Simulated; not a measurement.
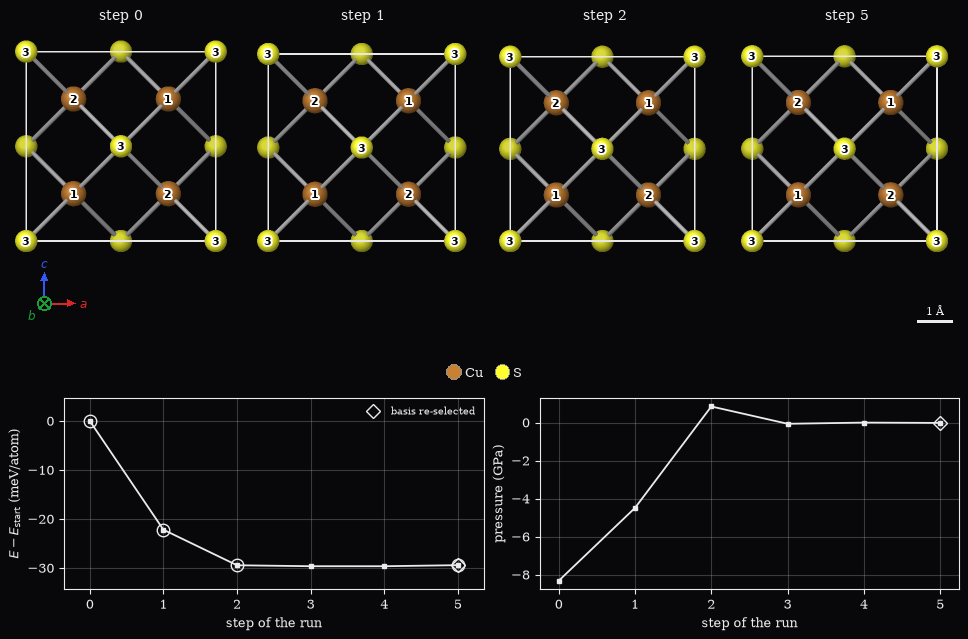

Frames of a relaxation of a crystal of Cu$_{2}$S (set up in Fm-3m), marked on the history of the run. Style: ball-and-stick. Shown: the conventional cell (4 times the calculation's cell), along the b axis. Lengths and directions refer to the drawn axes.

The run lets cell and atoms move.

These are results of an electronic-structure code, Kohn-Sham DFT of a periodic cell, LDA, JTH PAW LDA, not measurements.

Input
```yaml
crystal:
  lattice:
    - [0.0, 2.776478, 2.776478]
    - [2.776478, 0.0, 2.776478]
    - [2.776478, 2.776478, 0.0]
  atoms:
    - { symbol: Cu, position: [0.25, 0.25, 0.25], spin: 0.6 }
    - { symbol: Cu, position: [0.75, 0.75, 0.75], spin: -0.6 }
    - { symbol: S, position: [0.0, 0.0, 0.0] }
hamiltonian:
  xc: lda
  pseudopotentials: { kind: paw, xc_functional: lda, accuracy: standard }
magnetization:
  spin_polarized: true
kpoints:
  mp_grid: { grid: [8, 8, 8] }
scf:
  occupations: { method: fermi_dirac, width: 0.1 }
output:
  forces: true
  stress: true
  write_density: true
  write_potential: true
  elf: true
  volumetric_format: npy
relax:
  f_tol: 0.01
  max_steps: 40
  cell: { stress_tol: 0.05 }
```

Launched with:
```bash
dft run input.yaml --threads 2 --pin off --max-ram 5120MiB --backend cpu --events-out ev --progress --plain --runs-dir out
```

Q: What happens along the run?

A: No atom moves by more than 0.005 Å relative to the cell. The volume changes by −7.3 %, with a = b = c 5.553 → 5.413 Å (−2.5 %). Some distances before and after: Cu1–S3 2.405 → 2.344 Å. The space group stays Fm-3m (No. 225). After 4 accepted moves (5 points after the start) the energy has fallen by 29.4 meV per atom. All forces vanish by symmetry, so only the cell relaxes. The pressure goes from −8.32 to −0.02 GPa. The SCF was repeated once at an unchanged geometry on a basis and grid sized afresh for the cell, which shifted the energy by 0.2 meV per atom at most. The program noted that the starting moments weren't kept. The run took 2.5 min on 2 threads of AMD EPYC 7R43 64-Core Processor (Zen 3) (shared host), peak memory 0.68 GiB. From step 0 to 1: volume −3.8 %, energy −22.2 meV per atom. From step 1 to 2: volume −4.3 %, energy −7.3 meV per atom. From step 2 to 5: volume +0.6 %, energy +0.0 meV per atom.

| step | E − E(0), meV/atom | pressure, GPa | volume, Å³/atom | note |
| --- | --- | --- | --- | --- |
| 0 | 0.00 | -8.32 | 14.269 |  |
| 1 | -22.18 | -4.49 | 13.724 |  |
| 2 | -29.44 | 0.85 | 13.137 |  |
| 3 | -29.63 | -0.06 | 13.227 |  |
| 4 | -29.64 | 0.00 | 13.220 |  |
| 5 | -29.42 | -0.02 | 13.220 | same geometry, new basis |
